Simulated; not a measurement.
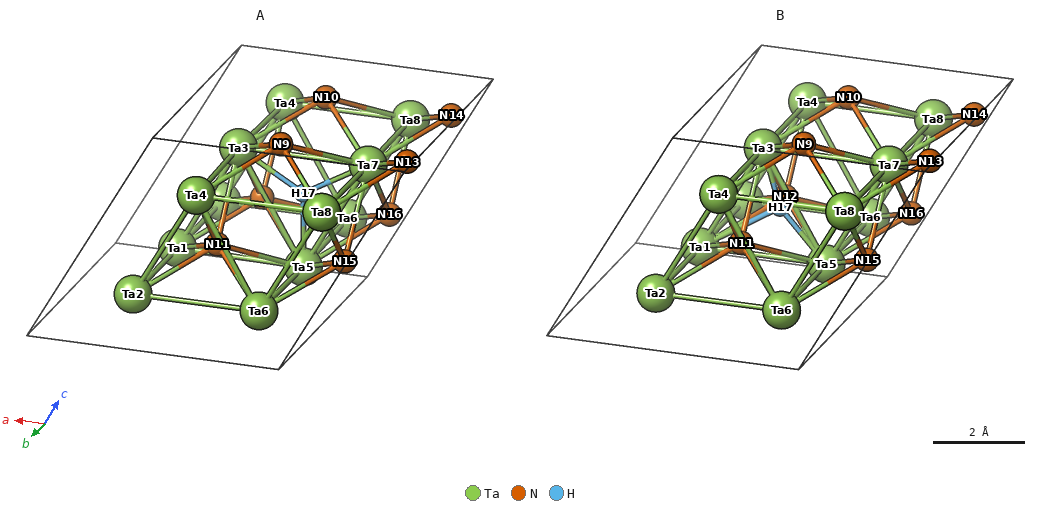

Two geometries of a defect cell of composition Ta8HN8, drawn at one scale. One is the start of a relaxation, the other its converged end. Style: ball-and-stick. Shown: the cell of the calculation, reduced to other axes (origin shifted), from a free direction. Lengths and directions refer to the drawn axes.

These are results of DFT PBE, scalar-relativistic, plane waves, PAW, not measurements. (plane-wave cutoff 420 eV; k-point mesh 4 × 5 × 5; occupations gaussian; smearing width 0.1 eV; mesh shifted by (0.5, 0, 0); no spin polarisation; atoms relaxed in a fixed cell; force threshold 0.02 eV/Å; at most 60 steps)

Which of the two is the end point?

Structure A is the relaxed one. Case: H interstitial, charge +0, atoms relaxed. The energy falls by 3.715 eV per cell of the calculation in 7 geometry steps. Largest force component: 5.7 eV/Å at the start, 0.0033 eV/Å at the end. The atom that moves furthest is H17 (1.13 Å along [−1 0 1]). Largest moves by element: H 1.13 Å, Ta 0.11 Å, N 0.09 Å. The lattice vectors keep their values. Near-neighbour distances that change, for instance: Ta1–H17 2.212 → 3.407 Å, Ta7–H17 2.902 → 1.755 Å, Ta3–H17 1.420 → 1.755 Å, Ta5–H17 1.610 → 1.755 Å. New near contacts form, among them: Ta7–H17 (2.90 → 1.76 Å). Bond angles that change, for instance: Ta3–H17–Ta5 153.5° → 120.0°.

Limits of the set-up: the cell has an odd number of electrons but was run without spin polarisation; the periodic images lie only 5.8 Å apart, so the values are limited by the cell's size.

Run time: the PBE relaxation behind this (17 atoms in its input) needed 2.8 min of wall time on 4 threads of virtual AMD Turin (Zen 5), with a peak memory of 1 GiB. Command: `dft run input.yaml --threads 4 --pin off --max-ram 10240MiB --backend cpu --events-out ev --progress --plain --runs-dir out`. The host was shared, and the program was a development build.
